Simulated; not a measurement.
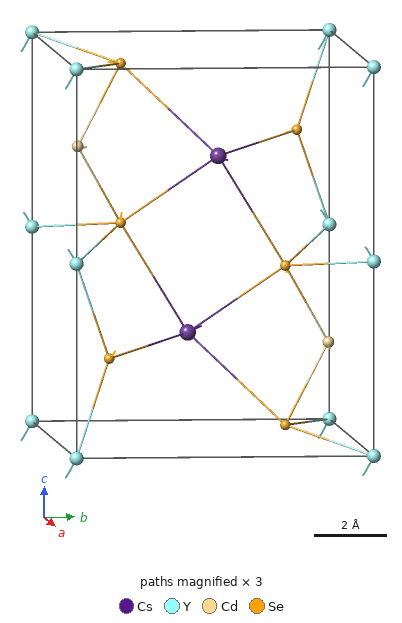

Molecular dynamics of a 12-atom cell of CsYCdSe₃ (set up in Cmcm), 40 fs long. Lines trace each atom's path, in the colour of its element; spheres stand at the starting positions. The excursions are magnified 3 times. Seen slightly off an axis in the simulation cell.

These are results of DFT, PAW plane waves, PBE, not measurements. Set-up: plane-wave cutoff 420 eV; k-point mesh 4 × 2 × 2; Fermi-Dirac smearing 0.05 eV; constant energy (NVE); velocities drawn for 600 K; time step 1 fs.

The input:
```yaml
crystal:
  lattice:
    - [4.302282, 0.0, 0.0]
    - [2.151141, -8.028334, 0.0]
    - [0.0, 0.0, -11.230127]
  atoms:
    - { symbol: Cs, position: [0.74239, 0.51522, 0.75] }
    - { symbol: Cs, position: [0.25761, 0.48478, 0.25] }
    - { symbol: "Y", position: [0.0, 0.0, 0.0] }
    - { symbol: "Y", position: [0.0, 0.0, 0.5] }
    - { symbol: Cd, position: [0.45766, 0.08468, 0.75] }
    - { symbol: Cd, position: [0.54234, 0.91532, 0.25] }
    - { symbol: Se, position: [0.37962, 0.24076, 0.95493] }
    - { symbol: Se, position: [0.62038, 0.75924, 0.45493] }
    - { symbol: Se, position: [0.62038, 0.75924, 0.04507] }
    - { symbol: Se, position: [0.37962, 0.24076, 0.54507] }
    - { symbol: Se, position: [0.05921, 0.88158, 0.75] }
    - { symbol: Se, position: [0.94079, 0.11842, 0.25] }
kpoints:
  mp_grid: { grid: [4, 2, 2] }
magnetization:
  spin_polarized: false
scf:
  occupations: { method: fermi_dirac, width: 0.05 }
hamiltonian:
  pseudopotentials: { kind: paw }
  xc: pbe
basis:
  ecutwfc: 420
md:
  timestep: 1.0
  n_steps: 40
  ensemble: nve
  temperature: 600.0
  initial_velocities: maxwell_boltzmann
  seed: 992988
```

Run as
```bash
dft run input.yaml --threads 2 --pin off --max-ram 2560MiB --backend cpu --events-out ev --progress --plain --runs-dir out
```

> How do the atoms move?

In the second half of the run the atoms are, in the root-mean-square, this far from where they began (common drift taken out): Y 0.16 Å, Cs 0.11 Å, Cd 0.10 Å, Se 0.09 Å. The run lasts only 40 fs, too short to tell vibration from diffusion. Over the second half the temperature averages 420 K (spread ±56 K). The potential energy still changes at the end, so equilibrium isn't shown. The potential energy in the second half lies on average 21.3 meV per atom above the first frame. The total energy stays between 0 and 0.0059 meV per atom of its start. A straight-line fit has a slope that amounts to +0.0065 meV per atom over 40 fs (under 0.1 % of the mean kinetic energy), and the ripple about it is under 0.1 % of the kinetic energy's fluctuation. With a drift under 2 % and a ripple under 7 %, the integration is accurate.

The run took roughly 13 core-minutes on a shared host.
